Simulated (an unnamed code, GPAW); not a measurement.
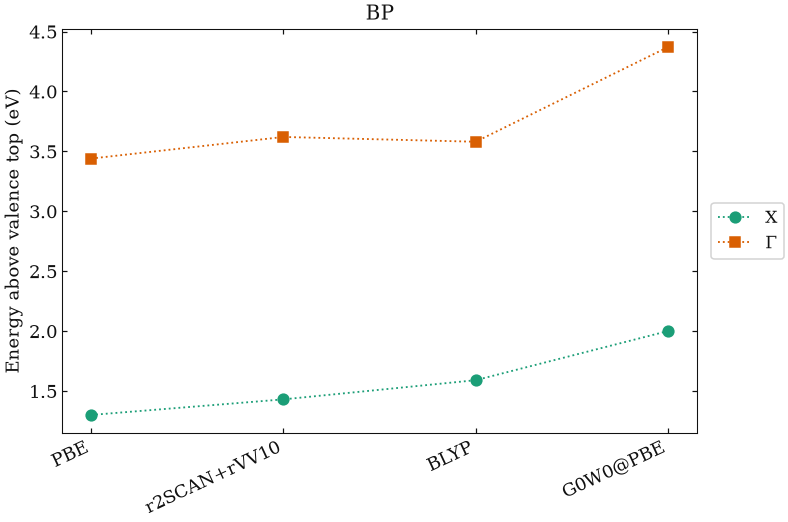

Lowest conduction level at each named k point, counted from the valence-band top at Γ, by several methods on one cell of zincblende BP, space group F-43m, 2 atoms in the primitive cell; cubic a = 4.508 Å. All runs are without spin-orbit coupling and carry no moments. The cell is at 5 GPa in PBE. In some of the methods the smallest gap lies off these points.

> How do the methods rank at X?

From low to high: PBE 1.30, r2SCAN+rVV10 1.43, BLYP 1.59, G0W0@PBE 2.00 eV.

> Do the methods agree on which of these conduction levels is lowest?

Yes: all put it at X.

| method | program | X (eV) | Γ (eV) |
| --- | --- | --- | --- |
| PBE | unnamed code | 1.30 | 3.44 |
| r2SCAN+rVV10 | unnamed code | 1.43 | 3.62 |
| BLYP | unnamed code | 1.59 | 3.58 |
| G0W0@PBE | GPAW | 2.00 | 4.37 |

Settings. PBE: unnamed-code PAW, 10×10×10 k mesh, 420 eV cutoff, Fermi-Dirac smearing of 0.05 eV (unnamed code). r2SCAN+rVV10: unnamed-code PAW, 10×10×10 k mesh, 500 eV cutoff, Fermi-Dirac smearing of 0.05 eV (unnamed code). BLYP: unnamed-code PAW, 10×10×10 k mesh, 420 eV cutoff, Fermi-Dirac smearing of 0.05 eV (unnamed code). G0W0@PBE: PBE, GPAW PAW data sets (gpaw-data 1.2.1), 6×6×6 k mesh, 650 eV cutoff, Fermi-Dirac smearing of 0.001 eV (GPAW), G0W0 with response cutoff 101.4 eV, frequency model plasmon pole and response bands 53, extrapolated in the response cutoff.

These are four of the 24 methods that were run on this cell. The runs come from different programs and meshes, which adds differences of its own. LDA, GGA and most meta-GGA functionals understate gaps. r2SCAN+rVV10 and BLYP: the PAW data sets were made with another functional. G0W0@PBE: the k mesh is coarse. G0W0@PBE: the quasiparticle gap is taken among the few k points that were corrected. G0W0@PBE: the long-wavelength limit can be off by a per cent or two. Over all k points computed the smallest gap is 1.22 eV in PBE, 1.36 eV in r2SCAN+rVV10 and 1.49 eV in BLYP, from the valence top at Γ to the conduction bottom at (0, 0.4, 0.4) in reduced coordinates.

Timing: timed runs behind this (inputs of 2 atoms), on 1 to 2 threads of various Arm Neoverse and Intel Xeon processors. For example: BLYP single point in the unnamed code, 1.1 s on 2 threads; PBE single point in the unnamed code, 1.6 s on one thread. Each time covers all that its run computed. The hosts were shared, and the unnamed code was a development build.
